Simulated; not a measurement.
## Run report: Rb$_{2}$PtC$_{2}$, band-structure calculation (part 1 of 2)

The run: band-structure calculation of Rb$_{2}$PtC$_{2}$ (P-3m1, 5 atoms in the cell). Method and program: DFT, PBE with spin-orbit coupling, plane waves, PAW.

The structure derives from a Materials Project entry. The geometry comes from this level: r2SCAN. Figures and captions count atoms from 1; the log counts them from 0 in places.

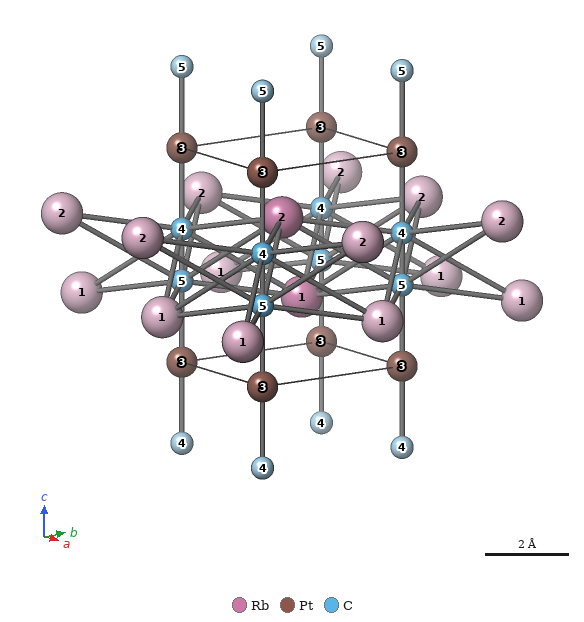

**Figure 1.** The structure (ball-and-stick view of the cell of the calculation, seen slightly off an axis; neighbours outside the cell are drawn fainter; atoms are numbered from 1 in the order of the input). An atom can appear more than once, as a periodic image.

### The input
```yaml
crystal:
  lattice:
    - [5.3875863595, 0.0, 0.0]
    - [-2.6937931797, 4.6657866524, 0.0]
    - [0.0, 0.0, 5.220752155]
  atoms:
    - { symbol: Rb, position: [0.3333333333, 0.6666666667, 0.2801155391] }
    - { symbol: Rb, position: [0.6666666667, 0.3333333333, 0.7198844609] }
    - { symbol: Pt, position: [0.0, 0.0, 0.0] }
    - { symbol: C, position: [0.0, 0.0, 0.6210510204] }
    - { symbol: C, position: [0.0, 0.0, 0.3789489796] }
kpoints:
  mp_grid: { grid: [6, 6, 6] }
  band_path:
    path:
      - [0.0, 0.0, 0.0]
      - [0.5, 0.0, 0.0]
      - [0.3333333333, 0.3333333333, 0.0]
      - [0.0, 0.0, 0.5]
      - [0.5, 0.0, 0.5]
      - [0.3333333333, 0.3333333333, 0.5]
      - [0.0, 0.5, 0.5]
    npoints: 1
hamiltonian:
  xc: pbe
scf:
  occupations: { method: fermi_dirac, width: 0.02 }
  n_extra_bands: 10
magnetization:
  noncollinear: true
  spin_orbit: true
output:
  forces: true
  stress: true
  eigenvalues: true
  write_density: true
  write_potential: true
  elf: true
  volumetric_format: npy
```

Hardware: 4 threads of Intel Xeon (Granite Rapids), 96 GiB of memory available, shared host.

Command:
```bash
dft run input.yaml --threads 4 --pin off --max-ram 5529MiB --backend cpu --events-out ev --progress --plain --runs-dir out
```

### Output
```
scf.n_extra_bands = 10 over 44 filled bands (N_el = 44.0): the run solves 54 bands
Engine: dft, x86_64-unknown-linux-gnu
Pseudopotentials: kind: paw_fr
Pseudopotential: Rb, paw_fr, valence charge 9, recommended cutoff 420 eV (normal), Rb.paw#standard-fr
Pseudopotential: Pt, paw_fr, valence charge 18, recommended cutoff 420 eV (normal), Pt.paw#standard-fr
Pseudopotential: C, paw_fr, valence charge 4, recommended cutoff 420 eV (normal), C.paw#standard-fr
Functional definition: PBE
  parameter kappa = 0.804
  parameter beta = 0.06672455060314922
  exchange = pbe_x(kappa = kappa, mu = beta*pi^2/3)
  correlation = pbe_c(beta = beta)
non-collinear run that drives no moment, with spin-orbit: no starting moment large enough to seed its density (crystal.atoms[].spin), no starting occupations that ask for one, no magnetisation constraint and no magnetic field, so the semilocal B_xc is pinned to zero
Crystal: 5 atoms, lattice volume = 131.236 Å³
Basis set: ecut = 420 eV, 2579 PW (Γ), exchange–correlation on 80×80×72 points (8 copies of the dense FFT grid, shifted against one another)
Bands: 54, of which v1, the nominal top of the filled ones, is band 44 counted from 1 (43 counted from 0)
Symmetry: 12 space group operations + 12 with time reversal
Magnetic group: BNS 164.86 (UNI 1316), of the structure as read, at distance tolerance 5.1e-5 Å
k-points: 34 of 216
Projection manifold: j_resolved (fully-relativistic pseudo-atomic orbitals)
Non-local potential: Rb, projectors of the file, l = 0: 3, l = 1: 4, l = 2: 4
Non-local potential: Pt, projectors of the file, l = 0: 3, l = 1: 4, l = 2: 4, l = 3: 2
Non-local potential: C, projectors of the file, l = 0: 2, l = 1: 4, l = 2: 2
PAW form: soft (Blöchl's): semilocal exchange-correlation on the pseudo side does not see the compensation charge
PAW one-centre angular grid: Rb, 110 points (default); XC on 64 Gauss nodes
PAW one-centre angular grid: Pt, 590 points (default); XC on 64 Gauss nodes
PAW one-centre angular grid: C, 110 points (default); XC on 64 Gauss nodes
Initial density: superposition of atomic densities (chi_scale 0.1, normalization cell, long waves kept (reshape's long-wave potential 0.00 eV rms))
Initial wavefunctions: pseudopotential atomic-orbital guess
Functional: x = pbe(κ = 0.804, μ = 0.2195149727645171), c = pbe(β = 0.06672455060314922)
SCF iter   1: F=—  HF=-19601.471332 eV  |F-HF|=—  |Δ(HF+E_count)|=         —  Δρ=1.38e-1  dr2=4.55e1  dr2_m=0.00e0 (ungated)  ethr=3.10e-3  |M|=0.00e0 ∫|m|=0.00e0 μB  |m|>n=0.0e0 m-floor=0.0e0 τ_xc=0.0e0  β_m=0.30  ⟨swp⟩=9.9  Hψ=5306  notcnv=0
preconditioner: auto → Kerker (q_TF=auto, 2.274 Å⁻¹)  [metal: Δε(μ)=0.036 eV  Ē_g=10.411 eV  σ=0.020 eV  W_gap=0.38  n_scr=20 (ndim 8)  ℏωp=18.3 eV  f_vac=0.000  D(μ)=4.02/eV (n_scr^D=26)]
spin=Noncollinear: Kerker preconditioning applied to the charge; magnetization (m_x, m_y, m_z) channels mix plain (no charge-response kernel on spin).
SCF iter   2: F=—  HF=-19595.889949 eV  |F-HF|=—  |Δ(HF+E_count)|=    5.58e0  Δρ=3.83e-2  dr2=1.90e0  dr2_m=0.00e0 (ungated)  ethr=3.10e-3  |M|=0.00e0 ∫|m|=0.00e0 μB  |m|>n=0.0e0 m-floor=0.0e0 τ_xc=0.0e0  β_m=0.33  ⟨swp⟩=3.8  Hψ=2392  notcnv=0  defer=122
preconditioner: auto → Resta (q_TF=auto, 2.274 Å⁻¹)  ε∞=4.0  [insulator: Δε(μ)=0.581 eV  Ē_g=10.511 eV  σ=0.020 eV  W_gap=1.00  n_scr=20 (ndim 8)  ℏωp=18.3 eV  f_vac=0.000  D(μ)=0.00/eV (n_scr^D=0)  ε∞_Penn≈4.0]
spin=Noncollinear: Resta preconditioning applied to the charge; magnetization (m_x, m_y, m_z) channels mix plain (no charge-response kernel on spin).
SCF iter   3: F=—  HF=-19595.564606 eV  |F-HF|=—  |Δ(HF+E_count)|=   3.25e-1  Δρ=2.26e-2  dr2=5.36e-1  dr2_m=0.00e0 (ungated)  ethr=3.10e-3  |M|=0.00e0 ∫|m|=0.00e0 μB  |m|>n=0.0e0 m-floor=0.0e0 τ_xc=0.0e0  β_m=0.60  ⟨swp⟩=2.0  Hψ=1462  notcnv=0  defer=132
SCF iter   4: F=—  HF=-19595.486446 eV  |F-HF|=—  |Δ(HF+E_count)|=   7.82e-2  Δρ=6.41e-3  dr2=8.78e-2  dr2_m=0.00e0 (ungated)  ethr=1.22e-3  |M|=0.00e0 ∫|m|=0.00e0 μB  |m|>n=0.0e0 m-floor=0.0e0 τ_xc=0.0e0  β_m=0.72  ⟨swp⟩=3.0  Hψ=1679  notcnv=0  defer=148
SCF iter   5: F=—  HF=-19595.487387 eV  |F-HF|=—  |Δ(HF+E_count)|=   9.41e-4  Δρ=2.17e-3  dr2=1.50e-2  dr2_m=0.00e0 (ungated)  ethr=2.00e-4  |M|=0.00e0 ∫|m|=0.00e0 μB  |m|>n=0.0e0 m-floor=0.0e0 τ_xc=0.0e0  β_m=0.86  ⟨swp⟩=2.3  Hψ=1467  notcnv=0  defer=162
SCF iter   6: F=—  HF=-19595.491096 eV  |F-HF|=—  |Δ(HF+E_count)|=   3.71e-3  Δρ=5.55e-4  dr2=1.36e-3  dr2_m=0.00e0 (ungated)  ethr=3.40e-5  |M|=0.00e0 ∫|m|=0.00e0 μB  |m|>n=0.0e0 m-floor=0.0e0 τ_xc=0.0e0  β_m=0.93  ⟨swp⟩=2.9  Hψ=1286  notcnv=0  defer=162
SCF iter   7: F=—  HF=-19595.492069 eV  |F-HF|=—  |Δ(HF+E_count)|=   9.73e-4  Δρ=1.40e-4  dr2=6.62e-5  dr2_m=0.00e0 (ungated)  ethr=3.09e-6  |M|=0.00e0 ∫|m|=0.00e0 μB  |m|>n=0.0e0 m-floor=0.0e0 τ_xc=0.0e0  β_m=0.96  ⟨swp⟩=2.7  Hψ=1296  notcnv=0  defer=162
SCF iter   8: F=—  HF=-19595.492279 eV  |F-HF|=—  |Δ(HF+E_count)|=   2.10e-4  Δρ=3.42e-5  dr2=1.66e-6  dr2_m=0.00e0 (ungated)  ethr=1.50e-7  |M|=0.00e0 ∫|m|=0.00e0 μB  |m|>n=0.0e0 m-floor=0.0e0 τ_xc=0.0e0  β_m=0.98  ⟨swp⟩=2.2  Hψ=1415  notcnv=0  defer=162
SCF iter   9: F=—  HF=-19595.492281 eV  |F-HF|=—  |Δ(HF+E_count)|=   1.60e-6  Δρ=7.62e-6  dr2=1.21e-7  dr2_m=0.00e0 (ungated)  ethr=3.77e-9  |M|=0.00e0 ∫|m|=0.00e0 μB  |m|>n=0.0e0 m-floor=0.0e0 τ_xc=0.0e0  β_m=0.99  ⟨swp⟩=2.5  Hψ=1559  notcnv=0  defer=162
SCF iter  10: F=-19595.492281 eV  HF=-19595.492281 eV  |F-HF|=1.99e-9  |Δ(HF+E_count)|=   1.08e-7  Δρ=1.58e-6  dr2=4.38e-9  dr2_m=0.00e0 (ungated)  ethr=2.27e-10  |M|=0.00e0 ∫|m|=0.00e0 μB  |m|>n=0.0e0 m-floor=0.0e0 τ_xc=0.0e0  ⟨swp⟩=18.9  Hψ=7717  notcnv=0
SCF 1 converged in 10 iterations: F = -19595.492281 eV  dr2 = 4.38e-9
  greatest PAW one-centre occupation: 1.000 electrons in one spin orbital (limit 2), on the Pt atom at site 2 (counted from 0), in its partial waves of l = 0
```

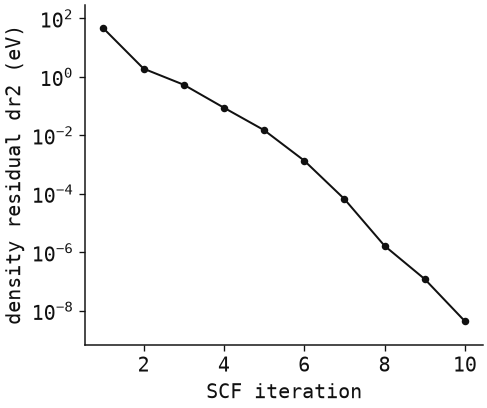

**Figure 2.** Convergence of the self-consistent field: density residual dr2 against the SCF iteration. The residual falls at every step.

```
NSCF: frozen V_eff on 7 k-points
SCF converged after 10 iterations
Magnetization: |M| = 0.0000 μB,  M = (+0.0000, +0.0000, +0.0000) μB
Absolute magnetization: 0.0000 μB (∫|m|)
  site 0: m = (+0.0000, +0.0000, +0.0000) μB, |m| = 0.0000 μB  (R = 1.30 Å)
  site 1: m = (+0.0000, +0.0000, +0.0000) μB, |m| = 0.0000 μB  (R = 1.30 Å)
  site 2: m = (+0.0000, +0.0000, +0.0000) μB, |m| = 0.0000 μB  (R = 0.82 Å)
  site 3: m = (+0.0000, +0.0000, +0.0000) μB, |m| = 0.0000 μB  (R = 0.52 Å)
  site 4: m = (+0.0000, +0.0000, +0.0000) μB, |m| = 0.0000 μB  (R = 0.52 Å)
Free energy (F): -19595.492281 eV
Harris-Foulkes:  -19595.492281 eV  (|F-HF|=1.99e-9)
Internal energy: -19595.492281 eV  (E = F + TS)
E sigma→0 (E₀):  -19595.492281 eV
Fermi energy:    6.854965 eV
--- Per-component energies (eV) ---
  E_band       = -558.138766
  E_kinetic    = 1200.983254
  E_local      = -4608.619391  (includes V_loc(G=0)·N_el)
  E_nonlocal   = 589.369877
  E_hartree    = 1663.748440
  E_xc         = -619.390585
  E_vxc        = -695.840262  (∫ρ·V_xc dr)
  E_paw        = -14915.644445  (= ΣΔE_a)
  E_vpaw       = -371.525923  (= ΣTr[D̂ρ^β])
  E_aug_tail   = 0.000180  (compensation charges beyond the density's cutoff)
  E_ewald      = -2905.939611
  E_smearing   = -0.000000  (= −TS)
  E_closure    = 0.000000  (closes the sum)
  Σ components = -19595.492281   (vs F -19595.492281, Δ=0.00e0)
--- Forces (eV/Å), atoms counted from 1 ---
  atom   1  Rb    -0.00000000    -0.00000000    -0.02077087
  atom   2  Rb     0.00000000     0.00000000     0.02077087
  atom   3  Pt     0.00000000    -0.00000000     0.00000000
  atom   4  C      0.00000000    -0.00000000     0.75442630
  atom   5  C     -0.00000000     0.00000000    -0.75442630
  max |Σ_I F_I| component: 1.11e-16 eV/Å
--- Stress (GPa, compression-positive) ---
        0.876662      -0.000000      -0.000000
       -0.000000       0.876662       0.000000
        0.000000       0.000000       1.336652
  P = ⅓ Tr σ = 1.0300 GPa (10.300 kbar)
--- Band table (eV; the first three rows and the last of 34) ---
  k-point 0: bands = ["-90.7590", "-90.7590", "-56.1236", "-56.1236", "-41.3849", "-41.3849", "-40.9691", "-40.9691", "-20.9738", "-20.9738", "-20.8936", "-20.8936", "-7.4885", "-7.4885", "-5.8026", "-5.8026", "-5.5432", "-5.5432", "-4.9935", "-4.9935", "-4.9161", "-4.9161", "-4.6619", "-4.6619", "-4.6508", "-4.6508", "-0.2017", "-0.2017", "0.8470", "0.8470", "3.2679", "3.2679", "3.2863", "3.2863", "3.3332", "3.3332", "3.5681", "3.5681", "4.1020", "4.1020", "4.5487", "4.5487", "5.2286", "5.2286", "9.5501", "9.5501", "9.6410", "9.6410", "10.5991", "10.5991", "11.0652", "11.0652", "11.1734", "11.1734"]
  k-point 1: bands = ["-90.7590", "-90.7590", "-56.1236", "-56.1236", "-41.3849", "-41.3849", "-40.9691", "-40.9691", "-20.9697", "-20.9697", "-20.8973", "-20.8973", "-7.4417", "-7.4417", "-5.7887", "-5.7887", "-5.5624", "-5.5624", "-4.9777", "-4.9777", "-4.9003", "-4.9003", "-4.6909", "-4.6909", "-4.6658", "-4.6658", "-0.9954", "-0.9954", "1.7863", "1.7863", "2.6351", "2.6351", "2.7991", "2.7991", "3.8538", "3.8538", "4.0243", "4.0243", "4.4484", "4.4484", "4.8510", "4.8510", "5.2272", "5.2272", "9.4165", "9.4165", "9.6753", "9.6753", "10.0015", "10.0015", "10.0604", "10.0604", "11.8475", "11.8475"]
  k-point 2: bands = ["-90.7590", "-90.7590", "-56.1236", "-56.1236", "-41.3849", "-41.3849", "-40.9691", "-40.9691", "-20.9600", "-20.9600", "-20.9063", "-20.9063", "-7.3422", "-7.3422", "-5.7494", "-5.7494", "-5.6120", "-5.6120", "-4.9303", "-4.9303", "-4.8601", "-4.8601", "-4.7636", "-4.7636", "-4.7045", "-4.7045", "-1.8070", "-1.8070", "2.2100", "2.2100", "2.3808", "2.3808", "2.9515", "2.9515", "4.0605", "4.0605", "4.1635", "4.1635", "5.1843", "5.1843", "5.4006", "5.4006", "5.7440", "5.7440", "8.4740", "8.4740", "8.8411", "8.8411", "9.5312", "9.5312", "10.8078", "10.8078", "11.7020", "11.7020"]
```

Run time: the run behind this (5 atoms in its input) needed 10 s (wall time) on 4 threads of Intel Xeon 6975P-C (Granite Rapids). The machine was shared, so the time is rough. The program was a development build.
